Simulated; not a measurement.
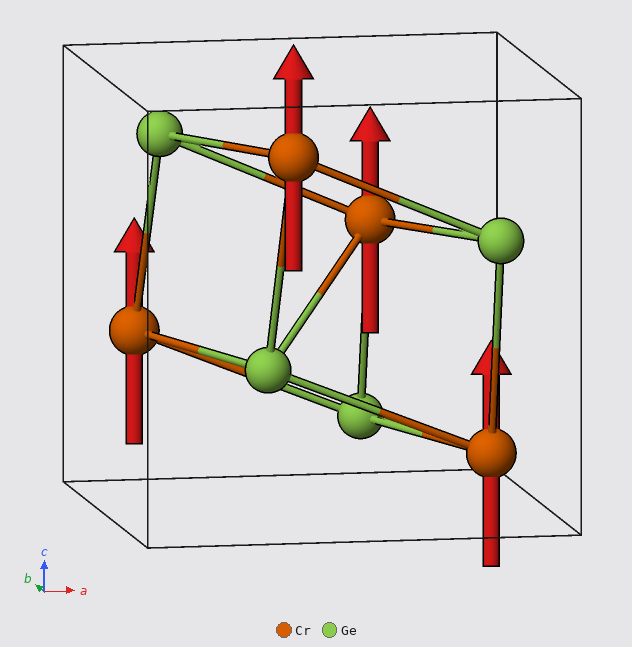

An orthographic ball-and-stick view of the structure, slightly off an axis. The frame is the simulation cell; atoms at its boundary are shown with their periodic copies. Arrows are the site magnetic moments above 0.25 μB; longer means larger, and red and blue are up and down (without spin-orbit coupling the axis itself is arbitrary).

This is the state reached for CrGe. Method used: DFT PBE, scalar-relativistic, plane waves, PAW. It ran with a cutoff energy of 420 eV, an 8×8×8 k-point grid, Gaussian smearing of 0.2 eV, collinear spins.

> What magnetic order is shown?

Ferromagnetic (within this cell). Site moments: 4 Cr +0.9 μB. The net spin moment of the whole cell is 3.7 μB.

The structure comes from a structure listed in the Materials Project. Cell shown after relaxation with DFT PBE, scalar-relativistic, plane waves, PAW.

The PBE cell relaxation behind this (8 atoms in its input) took 2.2 min of wall time on one thread of Intel Xeon 6975P-C (Granite Rapids), with a peak memory of 0.78 GiB. The host was shared, so the time is rough. The program was a development build.
